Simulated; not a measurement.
# Energy of Ga$_{2}$AsP along a shift of atoms along one path

System: Ga$_{2}$AsP (4 atoms in the cell).
Method: DFT PBEsol, scalar-relativistic, plane waves, PAW, no spin polarisation.

The 8 runs differ only in the geometry, by a shift of atoms along one path in a fixed cell. The shift s is measured from run 5: Ga2 moves along the Cartesian direction (1.00, 0.00, 0.00), and P3 and As4 with it in fixed proportion. The structure derives from a Materials Project entry.

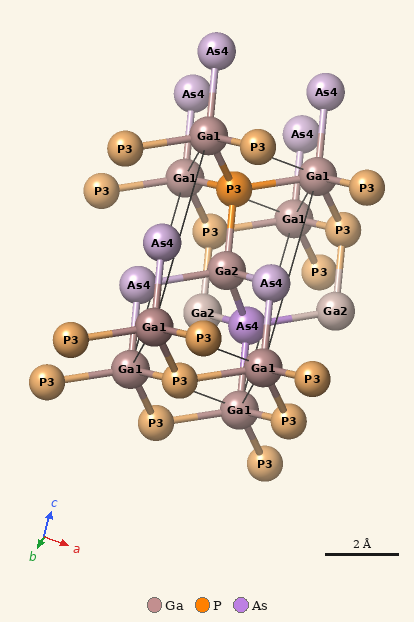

Figure 1. The structure of run 5 (ball-and-stick view of the cell of the calculation, set on other vectors, seen at an oblique angle; neighbours outside the cell are drawn fainter; atoms are numbered from 1 in the order of the input). An atom can appear more than once, as a periodic image.

**Input of run 5**
```yaml
crystal:
  lattice:
    - [1.965109438, 1.134556463, 6.4172648725]
    - [-1.965109438, 1.134556463, 6.4172648725]
    - [0.0, -2.2691129261, 6.4172648725]
  atoms:
    - { symbol: Ga, position: [0.9972047953, 0.9979066047, 0.9975557] }
    - { symbol: Ga, position: [0.5215739467, 0.4834081333, 0.50249104] }
    - { symbol: P, position: [0.626960198, 0.623079362, 0.62501978] }
    - { symbol: As, position: [0.1066990288, 0.1431679112, 0.12493347] }
basis:
  ecutwfc: 420
kpoints:
  mp_grid: { grid: [12, 12, 12] }
hamiltonian:
  xc: pbesol
scf:
  occupations: { method: gaussian, width: 0.05 }
output:
  forces: true
  stress: true
  eigenvalues: true
```

Command:
```bash
dft run input.yaml --threads 2 --pin off --max-ram 5120MiB --backend cpu --events-out ev --progress --plain --runs-dir out
```

Run 6 differs from it as follows:
```diff
-    - { symbol: Ga, position: [0.9972047953, 0.9979066047, 0.9975557] }
-    - { symbol: Ga, position: [0.5215739467, 0.4834081333, 0.50249104] }
-    - { symbol: P, position: [0.626960198, 0.623079362, 0.62501978] }
-    - { symbol: As, position: [0.1066990288, 0.1431679112, 0.12493347] }
+    - { symbol: Ga, position: [0.9969708589, 0.9981405411, 0.9975557] }
+    - { symbol: Ga, position: [0.5342958844, 0.4706861956, 0.50249104] }
+    - { symbol: P, position: [0.62825381, 0.62178575, 0.62501978] }
+    - { symbol: As, position: [0.0945427346, 0.1553242054, 0.12493347] }
```

**Results, with one run withheld**

| run | shift s of Ga2 (Å) | free energy per atom, from the lowest run given (meV) | pressure (GPa) | gap on the mesh (eV) | force along the path (eV/Å) |
| --- | --- | --- | --- | --- | --- |
| 1 | −0.2750 | 187.62 | 2.41 | 0.16 | 7.864 |
| 2 | −0.1750 | 43.60 | 0.28 | 0.53 | 3.749 |
| 3 | −0.0500 | 0.00 | −0.36 | 0.83 | −0.923 |
| 4 | −0.0250 | 8.67 | −0.23 | 0.73 | −1.852 |
| 5 | 0.0000 | 23.17 | −0.02 | 0.63 | −2.792 |
| 6 | 0.0500 | ? | ? | ? | ? |
| 7 | 0.0750 | 102.77 | 1.15 | 0.33 | −5.738 |
| 8 | 0.1000 | 141.88 | 1.73 | 0.24 | −6.781 |

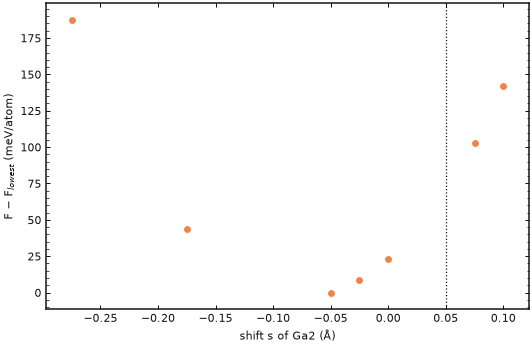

Figure 2. Free energy per atom of the runs given; the dotted line marks run 6.

Fit the runs given and predict run 6.

A cubic polynomial in the coordinate, fitted to the 7 runs given, misses them by at most 0.48 meV per atom. With x = s + 0.0500, it reads F = −0.42926 + 241.21 x + 4734.2 x² − 227.2 x³ (meV per atom). At run 6 it gives 70.81 meV per atom, and the run itself gives 70.08. The slope of the fit gives a force −dF/ds of −4.725 eV/Å along the path (summed over the atoms that move), and the printed forces give −4.729 eV/Å. The fit has its minimum at s = −0.0754 Å. The fit misses that run by 0.73 meV per atom. The gap on the mesh lies between 0.16 eV (run 1) and 0.83 eV (run 3); run 6 has 0.44 eV. These are gaps of this functional on this mesh, which can miss the band edges; they aren't the measured gap.

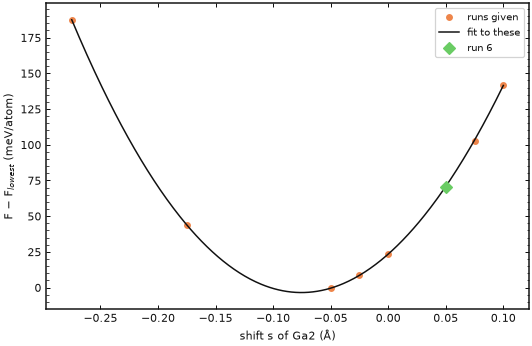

Figure 3. The fit and the withheld run.

**Output, shortened to warnings, some set-up lines, iterations and results (run 6)**
```
Basis set: ecut = 420 eV, 1701 PW (Γ), FFT grids on a1−a3, a2−a3, a3, exchange–correlation on 54×54×96 points (8 copies of the dense FFT grid, shifted against one another)
Symmetry: 1 space group operations
k-points: 868 of 1728 (time reversal used)
Initial density: superposition of atomic densities (neutral atoms: chi_scale 0, normalization atom), corrected by the library's trained network
[...]
SCF iter   1: F=—  HF=-13040.594350 eV  |F-HF|=—  |Δ(HF+E_count)|=         —  Δρ=4.16e-3  dr2=2.45e-2  ethr=1.77e-3  ⟨swp⟩=6.4  Hψ=110155  notcnv=0
SCF iter   2: F=—  HF=-13040.586971 eV  |F-HF|=—  |Δ(HF+E_count)|=   7.38e-3  Δρ=1.81e-3  dr2=4.85e-3  ethr=5.33e-5  ⟨swp⟩=2.1  Hψ=38619  notcnv=0  defer=81
SCF iter   3: F=—  HF=-13040.586148 eV  |F-HF|=—  |Δ(HF+E_count)|=   8.22e-4  Δρ=5.48e-4  dr2=4.43e-4  ethr=1.05e-5  ⟨swp⟩=2.0  Hψ=29594  notcnv=0  defer=81
SCF iter   4: F=—  HF=-13040.586232 eV  |F-HF|=—  |Δ(HF+E_count)|=   8.34e-5  Δρ=2.91e-4  dr2=6.24e-5  ethr=9.64e-7  ⟨swp⟩=2.0  Hψ=39077  notcnv=0  defer=81
SCF iter   5: F=—  HF=-13040.586228 eV  |F-HF|=—  |Δ(HF+E_count)|=   3.87e-6  Δρ=8.31e-5  dr2=6.89e-6  ethr=1.36e-7  ⟨swp⟩=2.0  Hψ=39167  notcnv=0  defer=85
SCF iter   6: F=—  HF=-13040.586232 eV  |F-HF|=—  |Δ(HF+E_count)|=   4.13e-6  Δρ=2.77e-5  dr2=6.00e-7  ethr=1.50e-8  ⟨swp⟩=2.0  Hψ=39251  notcnv=0  defer=98
SCF iter   7: F=-13040.586233 eV  HF=-13040.586233 eV  |F-HF|=2.20e-8  |Δ(HF+E_count)|=   8.94e-7  Δρ=8.39e-6  dr2=5.74e-8  ethr=2.17e-10  ⟨swp⟩=10.0  Hψ=130818  notcnv=0
SCF 1 converged in 7 iterations: F = -13040.586233 eV  dr2 = 5.74e-8
SCF converged after 7 iterations
Free energy (F): -13040.586233 eV
Harris-Foulkes:  -13040.586233 eV  (|F-HF|=2.20e-8)
Internal energy: -13040.586233 eV  (E = F + TS)
E sigma→0 (E₀):  -13040.586233 eV
Fermi energy:    8.297151 eV
--- Per-component energies (eV) ---
  E_band       = -381.133757
  E_kinetic    = 405.600596
  E_local      = -6409.402587  (includes V_loc(G=0)·N_el)
  E_nonlocal   = 217.578591
  E_hartree    = 3130.288333
  E_xc         = -276.979742
  E_vxc        = -256.512126  (∫ρ·V_xc dr)
  E_paw        = -6246.102938  (= ΣΔE_a)
  E_vpaw       = -598.964333  (= ΣTr[D̂ρ^β])
  E_aug_tail   = -0.000234  (compensation charges beyond the density's cutoff)
  E_ewald      = -3864.306733
  E_core_change = 2.738480  (= ΣΔE_core)
  E_smearing   = -0.000000  (= −TS)
  E_closure    = 0.000000  (closes the sum)
  Σ components = -13040.586233   (vs F -13040.586233, Δ=0.00e0)
--- Forces (eV/Å), atoms counted from 1 ---
  atom   1  Ga     0.04548322    -0.01661947     0.01484273
  atom   2  Ga    -2.38441982    -0.67134550     0.48583052
  atom   3  P     -0.10315383     0.00621239    -0.01293017
  atom   4  As     2.44208931     0.68175426    -0.48773303
  max |Σ_I F_I| component: 1.00e-5 eV/Å
--- Stress (GPa, compression-positive) ---
        1.458447       3.143337      -2.305424
        3.143337       0.388083      -1.059505
       -2.305424      -1.059505       0.157944
  P = ⅓ Tr σ = 0.6682 GPa (6.682 kbar)
```

Cost: 8 timed runs behind this (PBEsol single point; inputs of 4 atoms) took 42 to 49 s of wall time each (median 46 s), on 2 threads of Intel Xeon 6975P-C (Granite Rapids). The hosts were shared, so the times are rough. The program was a development build.
